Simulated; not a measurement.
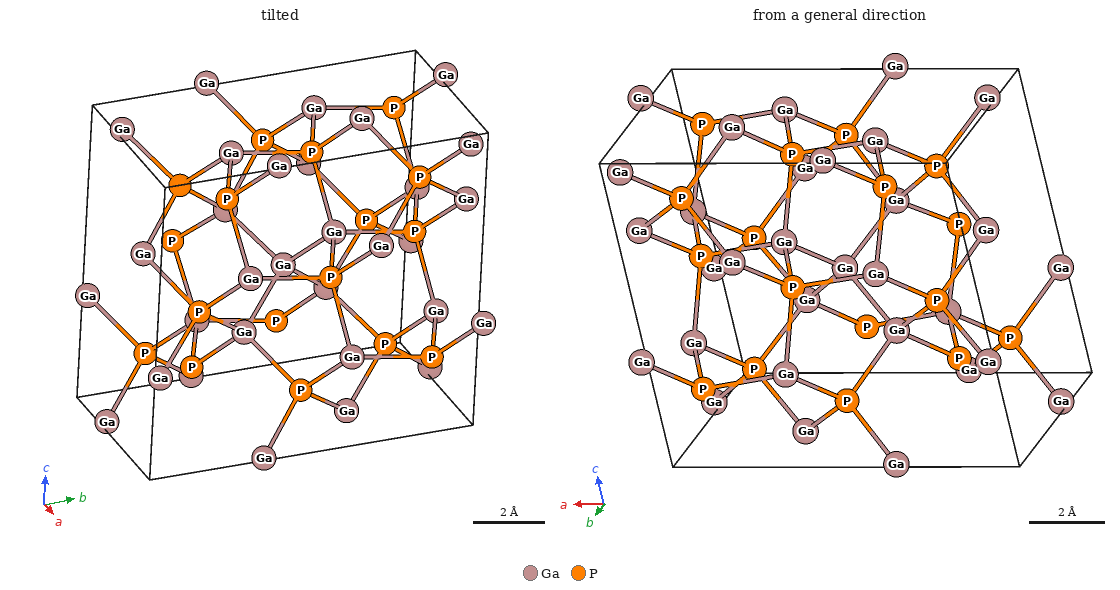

The crystal in a ball-and-stick representation, seen slightly off an axis and from a general direction. The wireframe shows the supercell. The host is GaP, in a cell of 36 sites, and the cell carries a charge of -2.

What defect is present?

Answer. Gallium on a phosphorus site (an antisite). It is bonded to four Ga in a tetrahedral arrangement at about 2.4 Å.

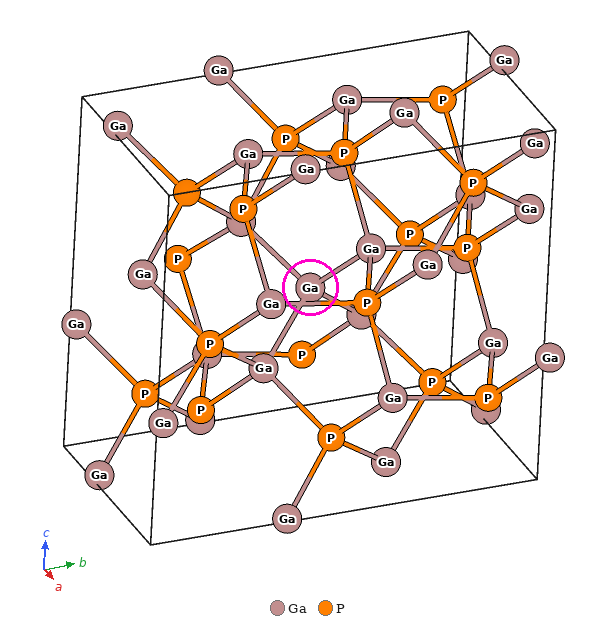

The same cell with a ring at the defect's site.

The atoms were relaxed in the host's cell with the program, DFT PBE, scalar-relativistic, plane waves, PAW.

Run time: the PBE relaxation behind this (36 atoms in its input) took 2.2 min of wall time on 4 threads of Arm Neoverse V2, with a peak memory of 2.8 GiB. The machine was shared, so the time is rough. The program was a development build.
